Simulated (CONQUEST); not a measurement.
**Single-point calculation, with input and output: AlN**

System: AlN (P6₃mc, 8 atoms in the cell).
Method: Kohn-Sham DFT of a periodic cell, PBE, PseudoDojo NC PBE, no spin polarisation (CONQUEST 1.3).

The structure derives from an entry of the Crystallography Open Database.

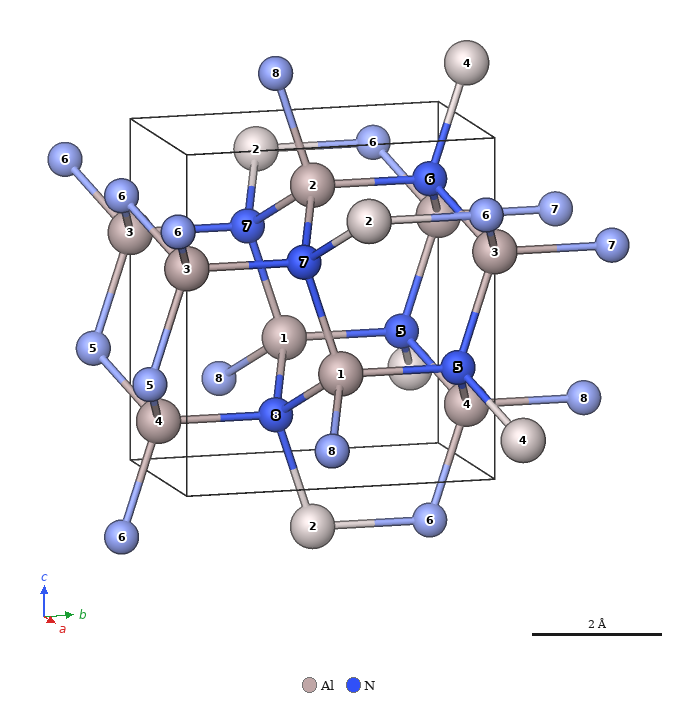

Fig. 1: The input geometry (ball-and-stick view of the cell of the calculation, seen slightly off an axis; neighbours outside the cell are drawn fainter; atoms are numbered from 1 in the order of the input). Near neighbours in the crystal (not all of them lie inside the picture): Al has 4 N at 1.89 Å; N has 4 Al at 1.89 Å.

The input
```
IO.Title AlN
IO.Coordinates coords.dat
IO.FractionalAtomicCoords T
IO.Iprint 2
IO.Iprint_init 1
General.NumberOfSpecies 2
General.PseudopotentialType hamann
AtomMove.TypeOfRun static
AtomMove.FullStress T
Grid.GridCutoff 150
DM.SolutionMethod diagon
Diag.MPMesh T
Diag.GammaCentred T
Diag.MPMeshX 7
Diag.MPMeshY 5
Diag.MPMeshZ 4
Diag.kT 0.00183747
minE.SCTolerance 1e-6
SC.MaxIters 100
IO.AtomChargeOutput T
%block ChemicalSpeciesLabel
1 26.980 Al
2 14.010 N
%endblock
```

Launched with:
```bash
Conquest
```

What the program printed
```
Simulation cell dimensions:     5.8827 a0 x     9.4127 a0 x    10.1892 a0

      Atomic coordinates (a0)
         Atom         X         Y         Z  Species
            1    0.0000    4.7064    3.3964        1
            2    2.9414    4.7064    8.4910        1
            3    0.0000    0.0000    6.7928        1
            4    2.9414    0.0000    1.6982        1
            5    0.0000    8.2832    3.3964        2
            6    2.9414    8.2832    8.4910        2
            7    0.0000    3.5768    6.7928        2
            8    2.9414    3.5768    1.6982        2

         Monkhorst-Pack mesh:   7 x   5 x   4 gamma-centred
        This calculation includes non-local pseudopotentials,
         with a maximum core radius of      8.23709393

    Job title: AlN
    Job to be run: static calculation

    Ground state search:
      Support functions represented with PAO basis
      1:1 PAO to SF mapping
      Non-spin-polarised electrons
      Solving for the K matrix using diagonalisation
      Using Fermi-Dirac smearing

    Integration grid size:     36 x   60 x   60

    Integration grid spacing:  0.163 a0 x 0.157 a0 x 0.170 a0

    Number of species:  2
    --------------------------------------------------------
    |   #  mass (au)  Charge (e)  SF Rad (a0)  NSF  Label  |
    --------------------------------------------------------
    |   1     26.980       3.000        8.491    9  Al     |
    |   2     14.010       5.000        5.774    9  N      |
    --------------------------------------------------------
          SCF tolerance:                 0.00000100
          SCF iterations:               100

    The functional used will be GGA PBE96

           radial cut-off to be used is taken to be max PAO cut-off radius for this species:    8.237094

           greatest ang. mom. for making density from PAOs:  2

           radial cut-off to be used is taken to be max PAO cut-off radius for this species:    5.483972

           greatest ang. mom. for making density from PAOs:  2
    Minimum blocs/proc is     2025. Maximum blocs/proc is     2025
    set_atom_dens: In set_atomic_density, electrons :      32.000000000000
 matrix_size & matrix_size_padH =           72          72

    Screened ion int: energy:     -33.724762266490 Ha

    new_SC_potl: Starting.  Tolerance:  0.10000E-05

    PulayMixSC: Starting Pulay mixing, A_up =  0.500 A_dn =  0.500
    PulayMixSC: Spin non-polarised calculation.
          Harris-Foulkes Energy            :       -51.352255544241402 Ha
          (TS=0 as O(N) or entropic contribution is negligible)
          DFT Total Energy                 :       -50.633185361093226 Ha
          Total number of electrons        :        31.999999999999510
    PulayMixSC: Pulay iteration     1 residual:              0.12569E-01
          Harris-Foulkes Energy            :       -51.092838706938977 Ha
          (TS=0 as O(N) or entropic contribution is negligible)
          DFT Total Energy                 :       -51.028355283902897 Ha
          Total number of electrons        :        31.999988631498784
    PulayMixSC: Pulay iteration     2 residual:              0.53212E-02
          Harris-Foulkes Energy            :       -51.068185307829594 Ha
          (TS=0 as O(N) or entropic contribution is negligible)
          DFT Total Energy                 :       -51.068096760319520 Ha
          Total number of electrons        :        31.999980974553189
    PulayMixSC: Pulay iteration     3 residual:              0.15368E-02
          Harris-Foulkes Energy            :       -51.068230407346832 Ha
          (TS=0 as O(N) or entropic contribution is negligible)
          DFT Total Energy                 :       -51.068230280997291 Ha
          Total number of electrons        :        31.999969569190409
    PulayMixSC: Pulay iteration     4 residual:              0.71643E-04
          Harris-Foulkes Energy            :       -51.068230416031710 Ha
          (TS=0 as O(N) or entropic contribution is negligible)
          DFT Total Energy                 :       -51.068230370509653 Ha
          Total number of electrons        :        31.999970137523750
    PulayMixSC: Pulay iteration     5 residual:              0.72760E-05
          Harris-Foulkes Energy            :       -51.068230373921494 Ha
          (TS=0 as O(N) or entropic contribution is negligible)
          DFT Total Energy                 :       -51.068230370984885 Ha
          Total number of electrons        :        31.999970280857227
    PulayMixSC: Pulay iteration     6 residual:              0.87081E-06
    PulayMixSC: Reached SCF tolerance of  0.87081E-06 after      6 iterations
      | Number of electrons      =        31.999970
      |* band energy as 2Tr[K.H] =       -16.325134630823058 Ha
      |  screened ion-ion energy =       -33.724762266490430 Ha
      |  Ha correction           =        -2.478082144873563 Ha
      |  XC correction           =         1.459706958800595 Ha
      |* Harris-Foulkes energy   =       -51.068230373921494 Ha
      |* DFT total energy        =       -51.068230370984885 Ha
      |  estimated accuracy      =        -0.000000002936609 Ha

    force: Forces on atoms (Ha/a0)
    force:  Atom   X              Y              Z
    force:     1  -0.0000000000  -0.0029444700  -0.0000049334
    force:     2   0.0000000000  -0.0029444700  -0.0000049334
    force:     3   0.0000000000  -0.0029444700   0.0000049334
    force:     4   0.0000000000  -0.0029444700   0.0000049334
    force:     5   0.0000000000   0.0029414655  -0.0000386552
    force:     6   0.0000000000   0.0029414655  -0.0000386552
    force:     7   0.0000000000   0.0029414655   0.0000386552
    force:     8   0.0000000000   0.0029414655   0.0000386552

    force: Maximum force :        0.00294447(Ha/a0) on atom         4 in y direction
    force: Force Residual:        0.00294310 Ha/a0
    force: Total stress:         -8.41283175     0.00000000     0.00000000 GPa
                             0.00000000   -10.15775743    -0.00000000
                             0.00000000    -0.00000000    -8.13319515
    force: Average pressure:      8.90126145 GPa

    force: Finished force
    get_E_and_F: Change in energy during last step of electronic optimisation:  0.42110E-07

    BIBLIOGRAPHY: Please consider citing the following references in the conquest.bib file

    CONQUEST:         Bowler2002pt, Miyazaki2004, Nakata2020
    Basis:            Bowler2019
    DM:               Bowler:2006xr
    Pseudopotentials: Hamann2013, Bowler2019
    XC functional:    Perdew1996
```

File coords.dat
```
    5.8827174260     0.0000000000     0.0000000000
    0.0000000000     9.4127258268     0.0000000000
    0.0000000000     0.0000000000    10.1891654684
8
  0.0000000000   0.5000000000   0.3333333330 1 T T T
  0.5000000000   0.5000000000   0.8333333330 1 T T T
  0.0000000000   0.0000000000   0.6666666670 1 T T T
  0.5000000000   0.0000000000   0.1666666670 1 T T T
  0.0000000000   0.8800000000   0.3333333330 2 T T T
  0.5000000000   0.8800000000   0.8333333330 2 T T T
  0.0000000000   0.3800000000   0.6666666670 2 T T T
  0.5000000000   0.3800000000   0.1666666670 2 T T T
```

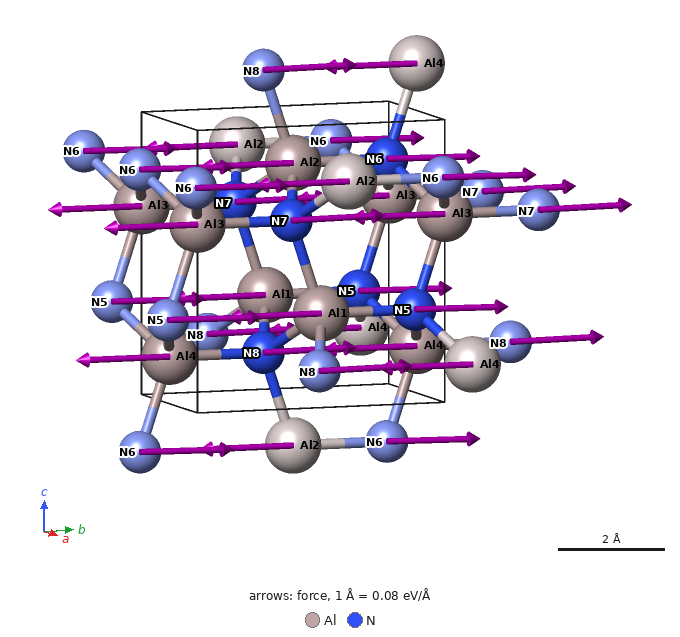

Fig. 2: Forces on the atoms as pink arrows (ball-and-stick view of the cell of the calculation, seen slightly off an axis; neighbours outside the cell are drawn fainter; atoms are numbered from 1 in the order of the input). The largest act on all 4 Al atoms (0.15 eV/Å); all 4 N atoms (0.15 eV/Å). The geometry is not a stationary point of this energy.

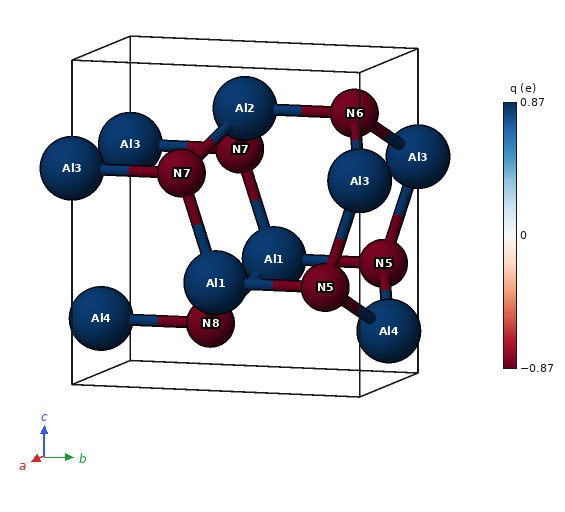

Fig. 3: Mulliken charges, as the colour of each atom (ball-and-stick view of the cell of the calculation, seen slightly off an axis; atoms are numbered from 1 in the order of the input). By element: Al +0.83 and N −0.83 e.

Results in brief

| quantity | value |
| --- | --- |
| outcome | converged |
| space group (tolerance 0.01 Å) | P6₃mc (186) |
| electrons treated | 32 |
| free energy | −1389.6373 eV |
| Fermi energy | −6.295 eV |
| gap on the k-point mesh | 4.87 eV |
| pressure | 8.90 GPa |
| largest force (length of the vector) | 0.151 eV/Å |
| hardware | 1 thread of Intel Xeon (Sapphire Rapids), 16 GiB of memory available, shared host |
| wall time | 62 s |
| peak memory | 1.1 GiB |

Remarks

Points of doubt noted for this run: small atomic basis. The cell is under a pressure of 8.9 GPa at this level, so it is not at its equilibrium volume.
